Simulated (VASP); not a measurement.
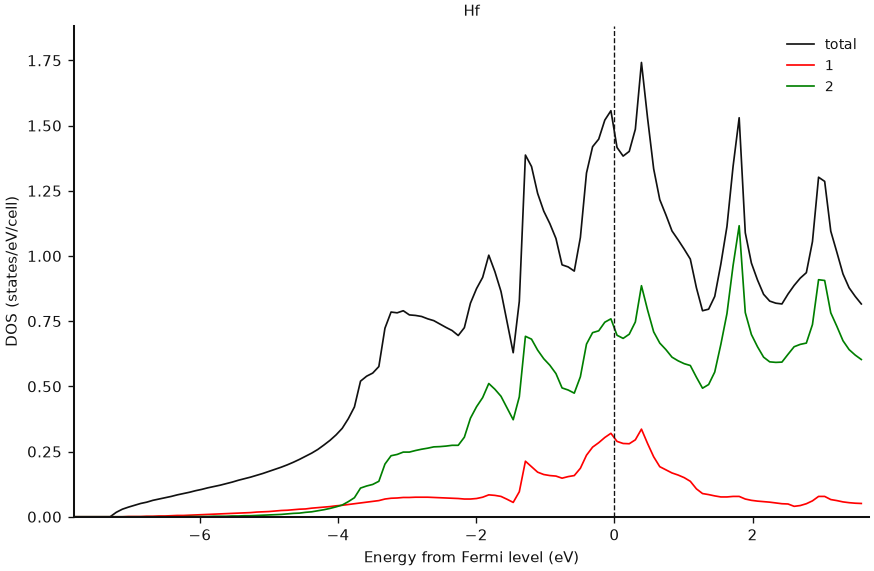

Density of states. Energies are counted from the Fermi level. The partial curves are projected inside the PAW spheres; the rest of the total lies in parts that aren't drawn and between the spheres.

System: fcc Hf, space group Fm-3m, 1 atom in the primitive cell; cubic a = 4.440 Å.

VASP 6.6.1; PBE, VASP PAW PBE potentials, release 64 (Hf_pv), no spin polarisation, no spin-orbit coupling, 16×16×16 k mesh in the self-consistent step, 520 eV cutoff, Fermi-Dirac smearing of 0.03 eV.

The numbered curves are projections. Which is which? The candidates: Hf d, Hf p.

Answer. 1 is Hf p; 2 is Hf d.

What is the density of states at the Fermi level?

Answer. It is a metal. The density of states at the Fermi level is about 1.5 per eV and cell (mean within 0.25 eV).

The density of states was taken on a 24×24×24 mesh with the tetrahedron method. Spin-orbit coupling is left out, which matters for Hf. This isn't the form of Hf at room conditions, which is hcp.

Run time: the VASP run behind this took 46 s of wall time on one MPI rank of Intel Xeon Platinum 8488C (Sapphire Rapids). Launch command: `mpirun -np 1 vasp_std > vasp.out`. The host was shared with other jobs.
